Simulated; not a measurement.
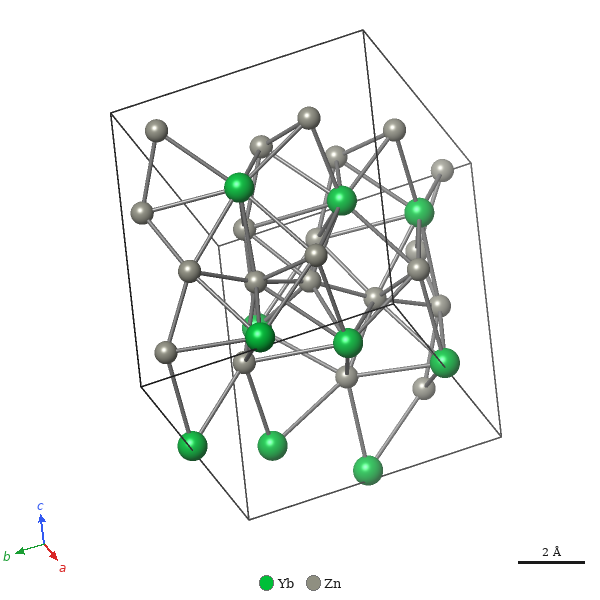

The crystal in a ball-and-stick representation, seen from a general direction. The supercell is drawn as a box. The host is YbZn$_{2}$, in a cell of 24 sites, and the cell is neutral.

**How does this supercell depart from the perfect host?**

An interstitial zinc atom. It is bonded to four Zn and three Yb (about 2.4 to 2.6 Å to Zn, 2.8 Å to Yb).

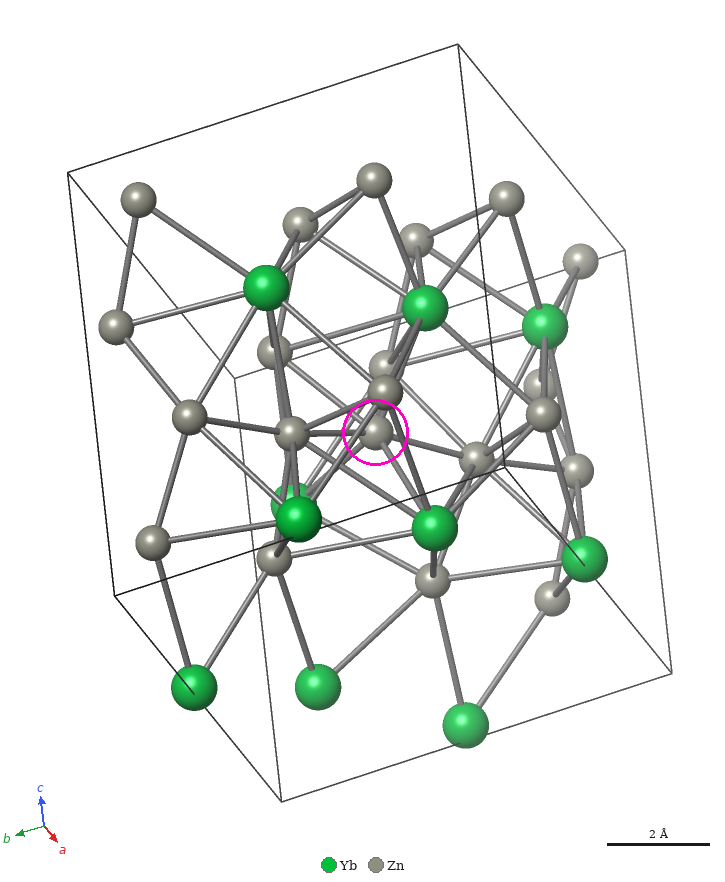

The same cell with a ring at the defect's site.

The atoms were relaxed in the host's cell with DFT PBE, scalar-relativistic, plane waves, PAW.

The PBE relaxation behind this (25 atoms in its input) needed 2 min of wall time on 8 threads of Intel Xeon 6975P-C (Granite Rapids), with a peak memory of 4.9 GiB. The machine was shared, and the program was a development build.
